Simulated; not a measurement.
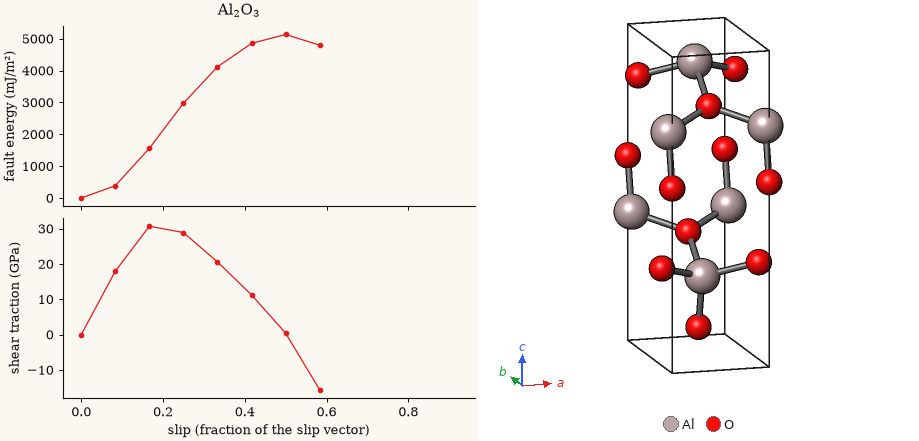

The picture above shows the fault energy and shear traction against slip for Al₂O₃, space group Pnnm (No. 58). The cell is drawn beside the plot.

Structure:
```
CELL_PARAMETERS angstrom
0.00000 0.00000 -2.99543
-4.62895 0.00000 0.00000
0.00000 9.60880 0.00000
ATOMIC_POSITIONS crystal
Al 0.50000 0.58504 0.91540
Al 0.50000 0.41496 0.25380
Al 0.00000 0.08504 0.75380
Al 0.00000 0.91496 0.41540
O 0.50000 0.26735 0.80720
O 0.00000 0.00000 0.58460
O 0.00000 0.23265 0.30720
O 0.00000 0.76735 0.86200
O 0.50000 0.73265 0.36200
O 0.50000 0.50000 0.08460
```

How it was computed, with an electronic-structure code: rigid slide of a crystal across a plane by tilting cell vector c, one fault a cell, unrelaxed, by plane-wave density functional theory with PAW datasets, free energies less that of the undisturbed cell; scalar-relativistic. Level: r2SCAN, no spin polarisation.

wave cutoff 500 eV; k mesh 7×5×3; occupations Gaussian; smearing width 0.05 eV; k shift (0, 0, 0) (mesh steps); start relaxed; height of the cut 0 (fraction of cell vector c); slip vector (1, -1) (multiples of cell vectors a and b).

The points at slip 0.6667, 0.7500, 0.8333 and 0.9167 are left out of the plot. What values does the calculation give there?

```csv
slip (fraction of the slip vector),fault energy (mJ/m²),shear traction (GPa)
0.6667,3692.6,-31.61
0.7500,2092.0,-34.82
0.8333,785.1,-20.19
0.9167,197.3,-7.46
```

Keep in mind: gap closes along the scan on a mesh chosen for the insulator; odd k mesh can miss points on the zone edge.

Cost: 12 of the runs behind this (r2SCAN single point; inputs of 10 atoms) took 9.2 to 32 s of wall time each (median 26 s), on 2 threads of Arm Neoverse V2. Launch command: `dft run input.yaml --threads 2 --pin off --max-ram 5120MiB --backend cpu --events-out ev --progress --plain --runs-dir out`. The hosts were shared with other jobs. The program was a development build.
